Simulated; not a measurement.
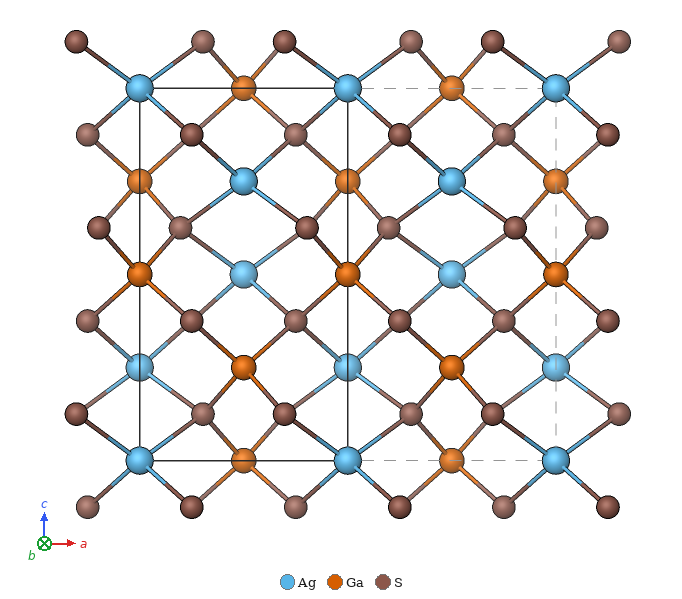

This ball-and-stick model is shown along the b axis. Solid lines give the conventional unit cell, repeated here 2×1×1 times. Some neighbours outside the box are added.

Edges and angles: a = 5.78 Å, b = 5.78 Å, c = 10.34 Å, α = 90.00°, β = 90.00°, γ = 90.00°.

The composition is GaAgS2.

**To which lattice type does it belong?**

Body-centred tetragonal.

**Describe the environment of the S atoms.**

Two Ag and two Ga in a distorted tetrahedral arrangement (about 2.6 Å to Ag, 2.2 Å to Ga).

**In how many dimensions do the bonds extend?**

The bonds build a three-dimensional framework.

This is a structure as deposited in the Crystallography Open Database, scaled to 101.3 % of the listed volume, not relaxed. It was the input of a calculation with the program.

At this level of theory the cell isn't at rest (force components up to 1.0 eV/Å), so its distances can differ from those at equilibrium, the more so the softer the solid.

Cost: the run behind this (8 atoms in its input) took 3.6 min of wall time on one thread (processor not recorded). The program was a development build.
